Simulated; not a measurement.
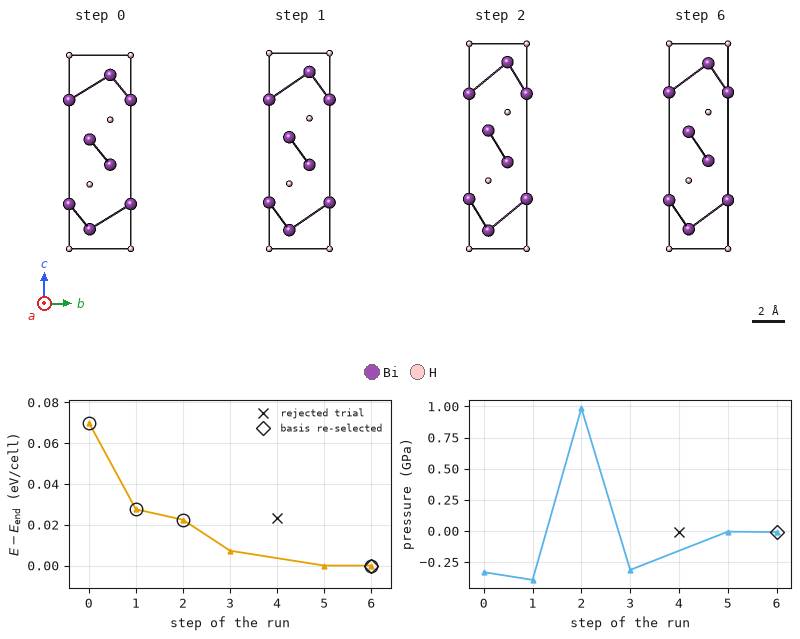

Frames of a relaxation of solid Bi2H (set up in R-3m) (coarse preliminary run), marked on the history of the run. The picture is a ball-and-stick view of the conventional cell (3 times the calculation's cell), seen along the a axis. Lengths and directions refer to the drawn axes.

Case: 1 H put on empty site 1 of 1 host cells, relaxed.

These are results of an electronic-structure code, DFT r2SCAN, scalar-relativistic, plane waves, PAW, not measurements. Settings: plane-wave cutoff 500 eV; k-point mesh 6 × 6 × 6; occupations gaussian; smearing width 0.1 eV; no spin polarisation; cell and atoms relaxed; force threshold 0.0325 eV/Å; at most 70 steps.

Q: Describe the path.

A: The energy falls by 70.2 meV per cell of the calculation in 4 accepted moves (6 points after the start). Largest force component: 0.21 eV/Å at the start, 0.021 eV/Å at the end. The pressure goes from −0.33 to −0.01 GPa. The line search rejected the trial step at point 4 of the run, counted from 0. At 1 point the geometry stayed and the basis and grid were re-selected for the new cell (energy shift of less than 0.05 meV per cell of the calculation at most each time). The largest moves relative to the cell, 0.074 Å, are those of Bi atoms. H stays in place. Cell: a = b 4.537 → 4.329 Å (−4.6 %), c 12.350 → 13.090 Å (+6.0 %). Volume −3.5 %. Near-neighbour distances that change, for instance: Bi–Bi 3.072 → 3.108 Å. Bond angles that change, for instance: Bi–Bi–Bi 95.2° → 88.3°. The space group stays R-3m (No. 166). Energy changes below include the shifts from bases selected anew. From step 0 to 1: Bi atoms move most (0.07 Å), volume −2.8 %, energy −42.6 meV per cell of the calculation. From step 1 to 2: Bi atoms move most (0.08 Å), volume −5.1 %, energy −5.1 meV per cell of the calculation. From step 2 to 6: Bi atoms move most (0.08 Å), volume +4.6 %, energy −22.5 meV per cell of the calculation.

| step | E − E(0), meV/atom | largest force component, eV/Å | pressure, GPa | volume, Å³/atom | note |
| --- | --- | --- | --- | --- | --- |
| 0 | 0.00 | 0.2100 | -0.33 | 24.465 |  |
| 1 | -14.19 | 0.0284 | -0.39 | 23.783 |  |
| 2 | -15.90 | 0.1066 | 0.99 | 22.560 |  |
| 3 | -20.96 | 0.1573 | -0.31 | 23.376 |  |
| 4 | -15.62 | 0.2757 | -0.01 | 24.096 | rejected |
| 5 | -23.39 | 0.0209 | -0.01 | 23.602 |  |
| 6 | -23.39 | 0.0207 | -0.01 | 23.602 | same geometry, new basis |

Run time: the r2SCAN cell relaxation behind this (3 atoms in its input) took 31 s on 2 threads of Intel Xeon Platinum 8259CL (Skylake/Cascade Lake), with a peak memory of 0.73 GiB. Command: `dft run input.yaml --threads 2 --pin off --max-ram 5120MiB --backend cpu --events-out ev --progress --plain --runs-dir out`. The machine was shared, and the program was a development build.
